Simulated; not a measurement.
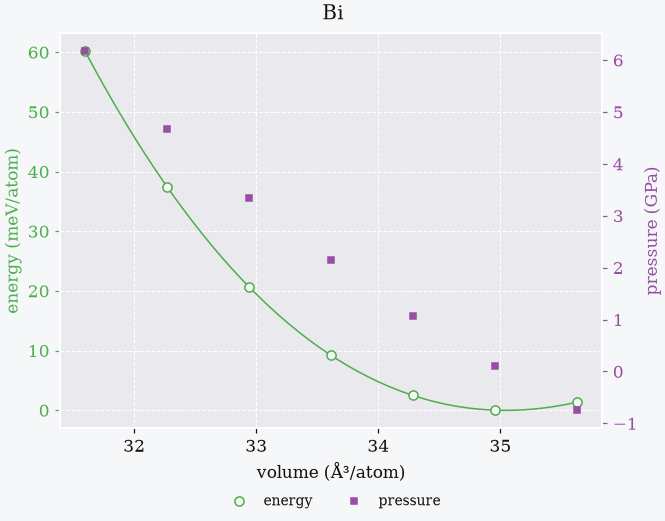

The figure shows the energy and pressure against volume for Bi, space group P2/m (No. 10).

Cell as given: a = 3.238 Å, b = 3.222 Å, c = 6.444 Å, α = 90.00°, β = 90.72°, γ = 90.00°; 2 atoms.

Calculation: plane-wave DFT, no spin polarisation; energies at scaled volumes of the given cell, shape and fractions fixed, counted from the fit's minimum, third-order Birch-Murnaghan fit. Level: PBE.

k mesh 8×8×4; occupations Fermi–Dirac; smearing width 0.05 eV; potentials built-in PAW; wave cutoff 420 eV; density cutoff 1680 eV.

The numbers behind the figure:

| volume (Å³/atom) | energy (meV/atom) | pressure (GPa) |
| --- | --- | --- |
| 31.60 | 60.13 | 6.17 |
| 32.27 | 37.42 | 4.68 |
| 32.94 | 20.65 | 3.34 |
| 33.61 | 9.18 | 2.14 |
| 34.29 | 2.48 | 1.07 |
| 34.96 | 0.03 | 0.11 |
| 35.63 | 1.40 | −0.75 |

Note: spin-orbit coupling left out, heavy elements; the atomic fractions, and in a volume scan the shape, are frozen while scaling, which makes layered, chain and framework solids too stiff.

Timing: the PBE equation of state behind this (2 atoms in its input) took 23 s of wall time on 2 threads of Intel Xeon at 2.7 GHz. The host was shared with other jobs. The program was a development build.
